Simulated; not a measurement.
System: BaTiO₃, space group Pm-3m (No. 221).

The given structure:
```yaml
crystal:
  lattice:
    - [0.00000, -4.01923, 0.00000]
    - [0.00000, 0.00000, -4.01928]
    - [12.05770, 0.00000, 0.00000]
  atoms:
    - { symbol: Ba, position: [0.00000, 0.00000, 0.91665] }
    - { symbol: Ba, position: [0.00000, 0.00000, 0.24998] }
    - { symbol: Ba, position: [0.00000, 0.00000, 0.58332] }
    - { symbol: Ti, position: [0.50000, 0.50000, 0.08332] }
    - { symbol: Ti, position: [0.50000, 0.50000, 0.41665] }
    - { symbol: Ti, position: [0.50000, 0.50000, 0.74998] }
    - { symbol: O, position: [0.50000, 0.00000, 0.08332] }
    - { symbol: O, position: [0.50000, 0.00000, 0.41665] }
    - { symbol: O, position: [0.50000, 0.00000, 0.74998] }
    - { symbol: O, position: [0.00000, 0.50000, 0.08332] }
    - { symbol: O, position: [0.00000, 0.50000, 0.41665] }
    - { symbol: O, position: [0.00000, 0.50000, 0.74998] }
    - { symbol: O, position: [0.50000, 0.50000, 0.24998] }
    - { symbol: O, position: [0.50000, 0.50000, 0.58332] }
    - { symbol: O, position: [0.50000, 0.50000, 0.91665] }
```

Method: rigid slide of a crystal across a plane by tilting cell vector c, one fault a cell, unrelaxed, by plane-wave density functional theory with PAW datasets, free energies less that of the undisturbed cell; scalar-relativistic. Level: PBE, no spin polarisation.

wave cutoff 420 eV; k mesh 7×7×3; occupations Gaussian; smearing width 0.05 eV; k shift (0, 0, 0) (mesh steps); start relaxed; height of the cut 0 (fraction of cell vector c); slip vector (1, 0) (multiples of cell vectors a and b).

The points at slip 0.6, 0.7, 0.8 and 0.9 follow from computed ones by symmetry.

What does the calculation give for the fault energy and shear traction against slip? The slip takes the values 0.0, 0.1, 0.2, 0.3, 0.4, 0.5, 0.6, 0.7, 0.8, 0.9.

The highest fault energy among the points, a lower bound to the barrier to rigid slip along this vector, is 6540 mJ/m² at slip 0.5; no local minimum, hence no metastable fault, shows among the points. The shear traction goes from 0 GPa at slip 0.0 to −22 GPa at 0.9, not monotonically, with a high of 52 GPa at 0.3 and a low of −52 GPa at 0.7. The spacing at cut is 2.01 Å.

```csv
slip (fraction of the slip vector),fault energy (mJ/m²),shear traction (GPa)
0.0,0.0,0
0.1,432.6,22
0.2,1720.7,42
0.3,3667.8,52
0.4,5643.5,41
0.5,6539.6,0
0.6,5643.5,-41
0.7,3667.8,-52
0.8,1720.7,-42
0.9,432.6,-22
```

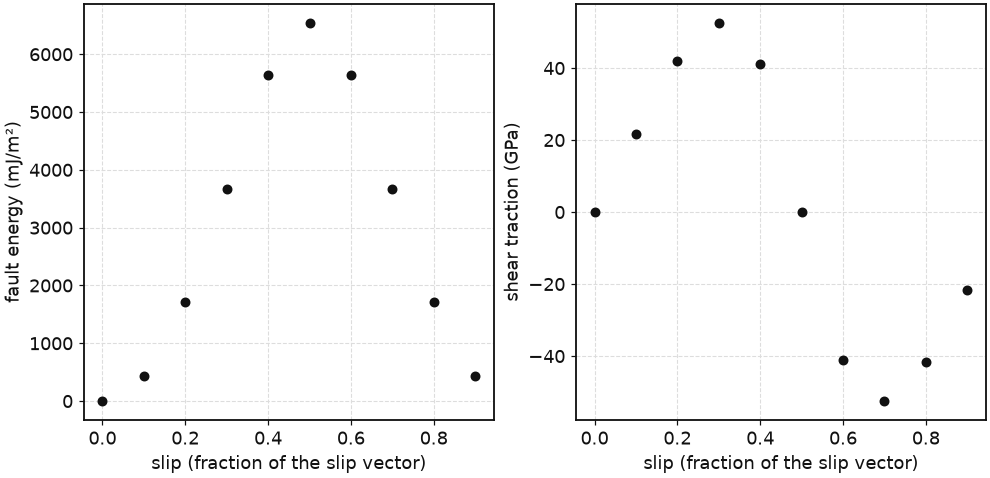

Limits of the calculation: gap closes along the scan on a mesh chosen for the insulator; no spin polarisation, a magnetic state may lie lower; odd k mesh can miss points on the zone edge.

Run times: 6 of the runs behind this (PBE single point; inputs of 15 atoms) took 18 to 36 s of wall time each (median 31 s), on 2 threads of Arm Neoverse V2. Launch command: `dft run input.yaml --threads 2 --pin off --max-ram 5120MiB --backend cpu --events-out ev --progress --plain --runs-dir out`. The hosts were shared with other jobs. The program was a development build.
